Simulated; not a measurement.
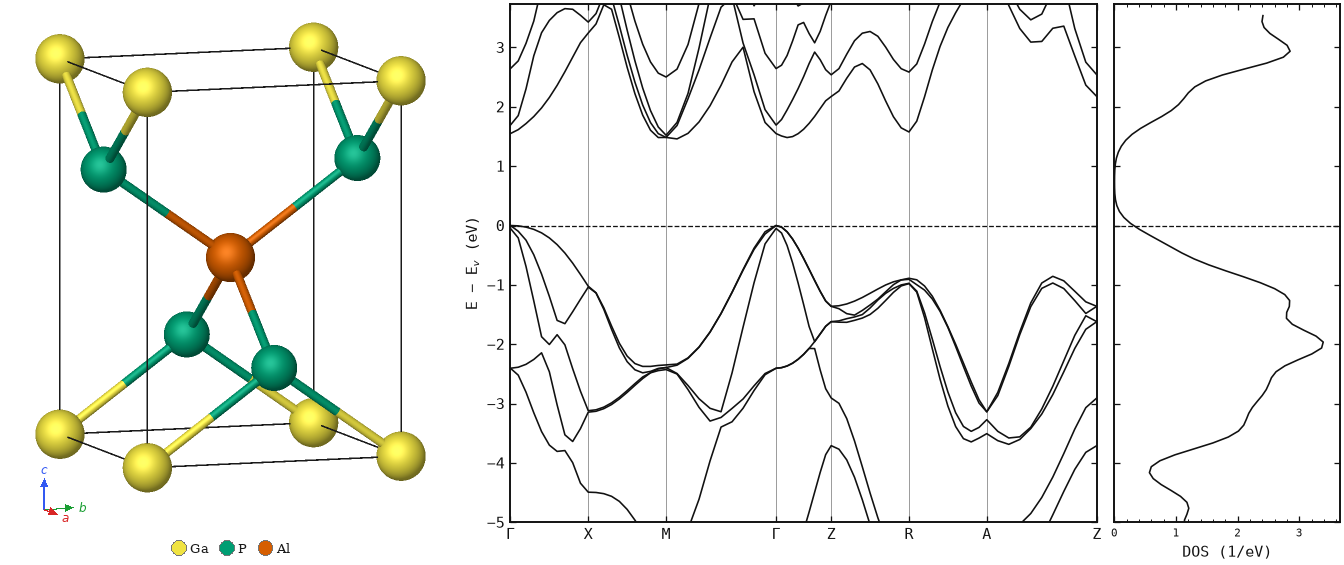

Band structure and density of states, beside the structure. Energies are counted from the top of the valence band. The path runs straight from each named point to the next. The DOS curve is built from the levels of the k mesh with Gaussians 0.55 eV wide, which also blur the band edges; ripples of that width can come from the mesh.

Calculation on AlGaP₂, space group P-4m2, 4 atoms in the cell; a = 3.865 Å, c = 5.456 Å (tetragonal axes).

Level of theory: LDA, all-electron LAPW, no spin polarisation, no spin-orbit coupling, 7×7×5 k mesh, Fermi-Dirac smearing of 0.05 eV.

### Is there a gap? Give its size, its kind and where the band edges lie.

The material is gapped. The gap along this path is 1.46 eV and indirect, from the valence-band top at Γ to the conduction-band bottom between M and Γ; the smallest direct gap is 1.54 eV, between Γ and Z. At M the lowest conduction band lies only 0.03 eV higher.

### How many bands meet at the valence-band top?

Two bands meet at the valence-band top at Γ: it is doubly degenerate (spin aside). The next level lies only 0.05 eV lower.

LDA, GGA and most meta-GGA functionals understate gaps. The cell comes from a database of computed structures, and whether it is the stable form of this composition wasn't checked.

Timing: the LDA band structure behind this (4 atoms in its input) needed 23 s on 2 threads of Arm Neoverse V2, with a peak memory of 0.36 GiB. Command: `dft run input.yaml --threads 2 --pin off --max-ram 6144MiB --backend cpu --events-out ev --progress --plain --runs-dir out`. The host was shared with other jobs. The program was a development build.
